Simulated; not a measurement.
```xyz
6
Lattice="3.3359 0.0000 0.0000 -1.6680 2.8890 0.0000 0.0000 0.0000 12.1771" Properties=species:S:1:pos:R:3 pbc="T T T"
Ta    0.0000    0.0000    3.0443
Ta    0.0000    0.0000    9.1328
S     0.0000    1.9260    1.4759
S     1.6680    0.9630    7.5644
S     0.0000    1.9260    4.6127
S     1.6680    0.9630   10.7012
```

Space group P6₃/mmc.

All numbers below come from an electronic-structure code, DFT, PBE, PAW with the program's default frozen-core files, scalar-relativistic.

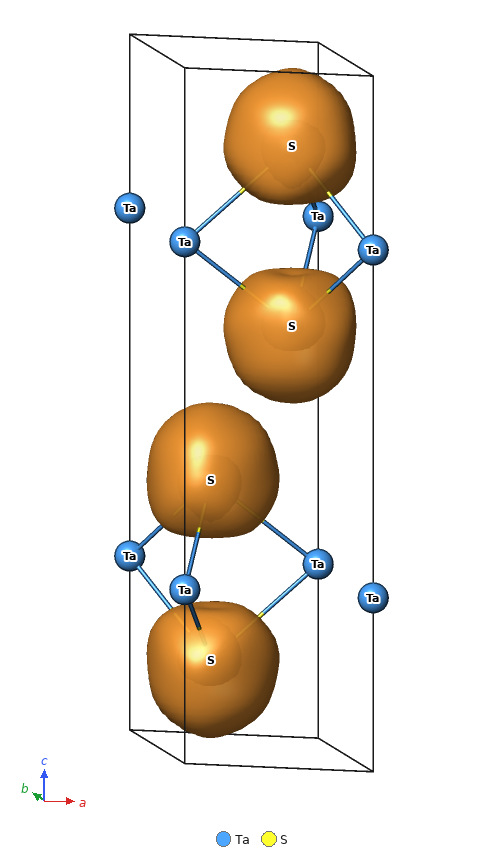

TaS2. Isosurface of the electron localisation function at 0.7 (orange), seen slightly off an axis. Only the valence region is drawn (cores and ρ < 0.01 e/Å³ removed). Sticks mark near contacts.

What do the ELF domains correspond to?

Answer. The surface consists of four regions wrapped around S (the valence shell of each), counted in one cell of 6 atoms. Any copies at cell faces, edges or corners count once.

Values along the shortest contacts:
Ta–S (2.48 Å): the ELF peaks at about 0.85 in the valence shell of S, 0.8 Å from its nucleus, and is about 0.45 at the midpoint.

Timing: the run behind this (6 atoms in its input) needed 2.2 s on 2 threads of Intel Xeon 6975P-C (Granite Rapids), with a peak memory of 0.53 GiB. Launch command: `dft run input.yaml --threads 2 --pin off --max-ram 8192MiB --backend cpu --events-out ev --progress --plain --runs-dir out`. The host was shared, and the program was a development build.
